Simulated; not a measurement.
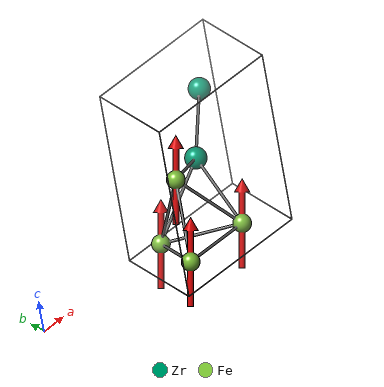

Shown here is a ball-and-stick view of the crystal, taken slightly off an axis. The frame is the simulation cell; atoms at its boundary are shown with their periodic copies. Arrows are the site magnetic moments above 0.25 μB; longer means larger, and red and blue are up and down (without spin-orbit coupling the axis itself is arbitrary).

This is the state reached for ZrFe2. Calculation details: unnamed code, DFT PBEsol, scalar-relativistic, plane waves, PAW; an energy cutoff of 420 eV, k-grid 10×10×10, Gaussian smearing of 0.1 eV, collinear spins.

Q: How are the moments ordered?

A: Ferromagnetic (within this cell). Site moments: 4 Fe +0.9 μB. The net spin moment of the whole cell is 3.0 μB, including what lies between the atoms and on sites without an arrow.

Its origin is a structure as deposited in the Crystallography Open Database. The cell was then strained or its atoms displaced on purpose. A calculation with the program used it as input.

At this level of theory the run's own cell isn't at rest (compressed, at 25 GPa), so its distances can differ from those at equilibrium, the more so the softer the solid, and its magnetic state may change on relaxation.

Timing: the PBEsol single point behind this (6 atoms in its input) took 90 s of wall time on one thread of Arm Neoverse N1, with a peak memory of 0.59 GiB. The command was `dft run input.yaml --threads 1 --pin off --max-ram 2560MiB --backend cpu --events-out ev --progress --plain --runs-dir out`. The host was shared, and the program was a development build.
